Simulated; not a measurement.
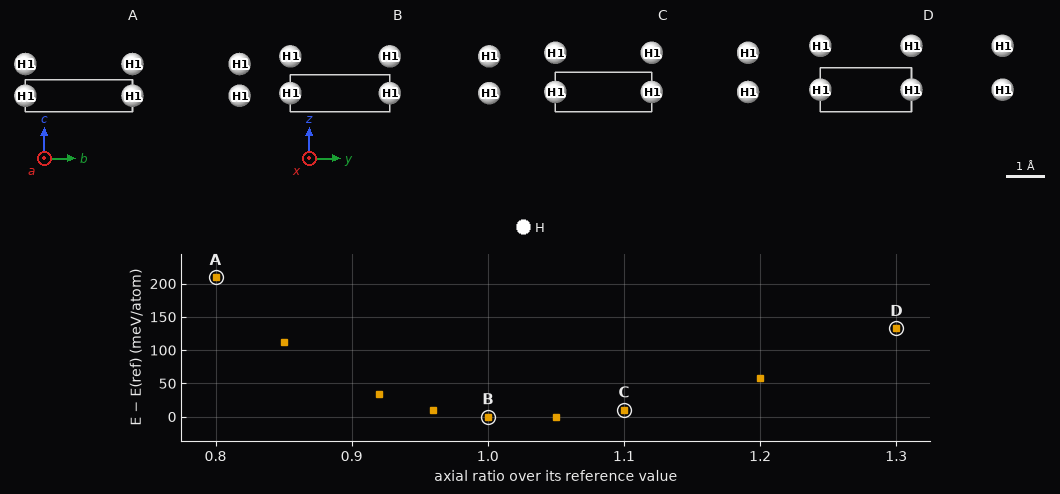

Energy scan for crystalline H (P4/mmm), in which the ratio of the cell's length along z to its lengths across, counted as 1 for the reference, is changed at fixed volume (a c/a path), with the atoms kept at their fractional coordinates. x, y and z are the Cartesian axes of the input. The lettered frames are marked on the plot. A ball-and-stick model of the cell of the calculation, repeated 1 × 1 × 1 with one cell outlined, repeated 2 × 2 × 2 with one cell outlined, seen along the a axis.

These are results of an electronic-structure code, DFT LDA, scalar-relativistic, plane waves, PAW, not measurements. Settings: plane-wave cutoff 420 eV; k-point mesh 12 × 12 × 30; occupations gaussian; smearing width 0.05 eV; no spin polarisation. Energies (free energies at the smearing named) are counted from the cell as listed in its source, which wasn't relaxed.

> What does the scan show?

The lowest computed point lies at the relative ratio 1.05 (−0.6 meV/atom). The unrelaxed reference is under a pressure of 1.5 GPa. The distortion keeps the space group P4/mmm. At the relative ratio 1.30 the cell of the drawing goes a 2.650 → 2.428 Å, b 2.650 → 2.428 Å, c 0.980 → 1.168 Å.

Run times: 9 of the runs behind this (LDA single point) took 0.74 to 1.5 s of wall time each (median 0.94 s), on one thread (processor not recorded). Launch command: `dft run input.yaml --threads 1 --pin off --max-ram 1228MiB --backend cpu --events-out ev --progress --plain --runs-dir out`. The program was a development build.
